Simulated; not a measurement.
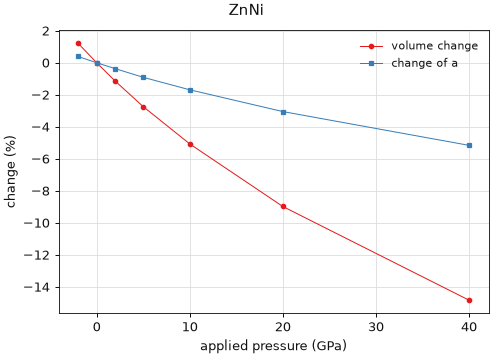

Method: volume, enthalpy and cell of a crystal along a series of hydrostatic pressures at zero temperature, keeping its symmetry; changes are against the given cell; the k mesh follows the cell and the gap; plane waves with PAW datasets, Γ-centred k mesh. Level: r2SCAN, no spin polarisation.

| setting | value |
| --- | --- |
| wave cutoff | 500 eV |
| occupations | Gaussian |
| k mesh at zero pressure | 16×16×14 |
| smearing width at zero pressure | 0.1 eV |

Cell as given: a = 2.693 Å, b = 2.693 Å, c = 3.189 Å, α = 90.00°, β = 90.00°, γ = 90.00°; 2 atoms.

Caption: Volume change and change of a against applied pressure for ZnNi, space group P4/mmm (No. 123).

The change of b equals the change of a.

The volume change falls from 1.22 % at applied pressure −2 GPa to −14.83 % at 40 GPa. The change of a falls from 0.39 % at applied pressure −2 GPa to −5.16 % at 40 GPa. The solid is metallic at every point.

Limits of the calculation: no spin polarisation, a magnetic state may lie lower.

Cost: 7 timed runs behind this (inputs of 2 atoms) needed 69 s to 3.3 min of wall time each (median 84 s), on one thread of Arm Neoverse V1 or Arm Neoverse V2. Among them: r2SCAN cell relaxation, 3.3 min. The hosts were shared, and the program was a development build.
